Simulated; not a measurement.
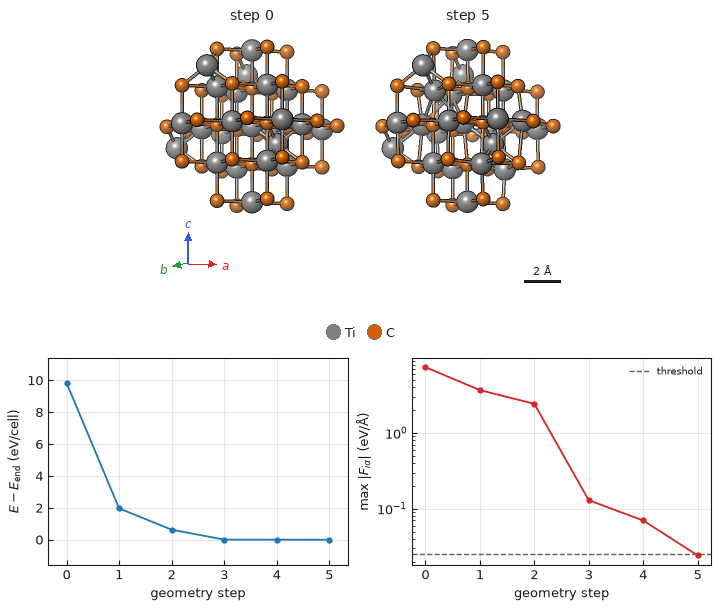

First and last geometry of a relaxation of a defect cell of composition Ti9C8 (coarse preliminary run), with the history of the run. The picture is a ball-and-stick view of the atoms within 5.0 Å of the atom that moves most (axes of the conventional cell (4 times the calculation's cell) (origin shifted)), seen from a free direction. Lengths and directions refer to the drawn axes.

Case: Ti interstitial, charge +0, atoms relaxed at the host's cell.

All numbers below come from DFT PBE, scalar-relativistic, plane waves, PAW. Settings: plane-wave cutoff 420 eV; k-point mesh 1 × 1 × 1; occupations gaussian; smearing width 0.1 eV; no spin polarisation; atoms relaxed in a fixed cell; force threshold 0.025 eV/Å; at most 45 steps.

> Did the run converge, and what did it change?

It converged. The largest moves, 0.33 Å, are those of Ti atoms. Largest moves by element: Ti 0.33 Å, C 0.05 Å. The cell doesn't change. Among the contacts that change: Ti–Ti 3.064 → 3.601 Å, Ti–Ti 3.064 → 2.526 Å, Ti–Ti 1.876 → 2.205 Å, C–Ti 2.166 → 2.395 Å. New near contacts form, among them: Ti–Ti (3.06 → 2.53 Å). Bond angles that change, for instance: Ti–C–Ti 90.0° → 77.9°, Ti–C–Ti 180.0° → 170.3°, Ti–C–Ti 90.0° → 94.6°. After 5 geometry steps the energy has fallen by 9.845 eV per cell of the calculation. The largest force component goes from 7.4 to 0.024 eV/Å.

| step | E − E(0), meV/atom | largest force component, eV/Å |
| --- | --- | --- |
| 0 | 0.00 | 7.3901 |
| 1 | -463.44 | 3.6806 |
| 2 | -542.05 | 2.4286 |
| 3 | -578.69 | 0.1294 |
| 4 | -579.00 | 0.0699 |
| 5 | -579.12 | 0.0242 |

Limits of the set-up: the k-point mesh may be coarse for a cell with partly filled bands; the periodic images lie only 6.1 Å apart, so the values are limited by the cell's size.

The PBE relaxation behind this (17 atoms in its input) needed 8.3 s of wall time on 4 threads of virtual AMD Turin (Zen 5), with a peak memory of 0.42 GiB. Command: `dft run input.yaml --threads 4 --pin off --max-ram 10240MiB --backend cpu --events-out ev --progress --plain --runs-dir out`. The machine was shared, and the program was a development build.
